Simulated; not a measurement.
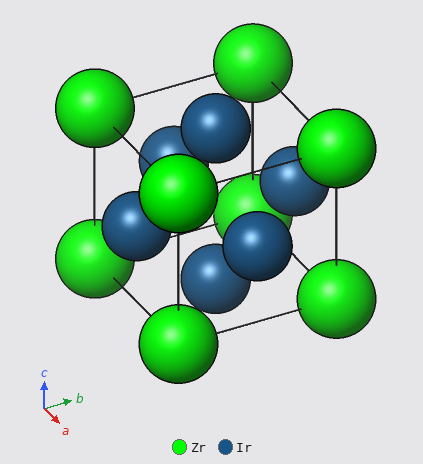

This spheres-only model is shown from a general direction. The wireframe shows the conventional unit cell.

Cell constants: a = 3.914 Å, b = 3.914 Å, c = 3.914 Å, α = 90.00°, β = 90.00°, γ = 90.00°.

### What composition does the cell have?

ZrIr3. The cell holds 1 Zr, 3 Ir, counting shared atoms by their share.

### Name the space group.

Pm-3m (No. 221), with Zr on 1a and Ir on 3c.

### Give the prototype.

Cu₃Au (L1₂) type.

Its origin is a structure as deposited in the Crystallography Open Database. The cell was then strained or its atoms displaced on purpose. A calculation with the program used it as input.

Time and hardware: the run behind this (4 atoms in its input) took 6.1 s (wall time) on one thread of Arm Neoverse V2, with a peak memory of 0.42 GiB. The host was shared, and the program was a development build.
